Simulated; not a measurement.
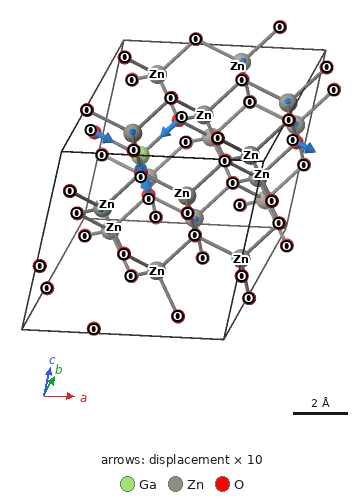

This is a relaxation of a defect cell of composition Zn$_{17}$GaO$_{18}$. The starting structure is drawn; blue arrows show the displacements, magnified 10 times.

The picture is a ball-and-stick view of the cell of the calculation, seen from a free direction.

All numbers below come from an electronic-structure code, DFT PBEsol, scalar-relativistic, plane waves, PAW. (plane-wave cutoff 420 eV; k-point mesh 2 × 2 × 2; occupations gaussian; smearing width 0.02 eV; mesh shifted by (0.5, 0.5, 0.5); collinear spin; atoms relaxed in a fixed cell; force threshold 0.03 eV/Å; at most 40 steps)

> Which element moves most?

Oxygen: up to 0.100 Å, against 0.023 Å for zinc.

> What happened in the run?

The energy falls by 0.333 eV per cell of the calculation in 3 accepted moves (4 points after the start). The largest force component goes from 1.4 to 0.02 eV/Å. 1 step only repeated the SCF at the same geometry. The atom that moves furthest is an O atom (0.100 Å along [−1 −1 −1]). By element the largest moves are O 0.100 Å, Zn 0.023 Å, Ga 0.006 Å. The cell doesn't change. Among the contacts that change: Ga–O 1.976 → 1.883 Å, O–Zn 1.969 → 2.022 Å, O–Zn 1.976 → 1.965 Å. Bond angles that change, for instance: O–Zn–O 108.7° → 105.6°, Zn–O–Zn 110.2° → 107.6°, Ga–O–Zn 110.2° → 112.7°. The run took 68 s on 8 threads of Arm Neoverse V1 (shared host), peak memory 2 GiB.

Limits of the set-up: the k-point mesh may be coarse for a cell with partly filled bands; the periodic images lie only 7.6 Å apart, so the values are limited by the cell's size.
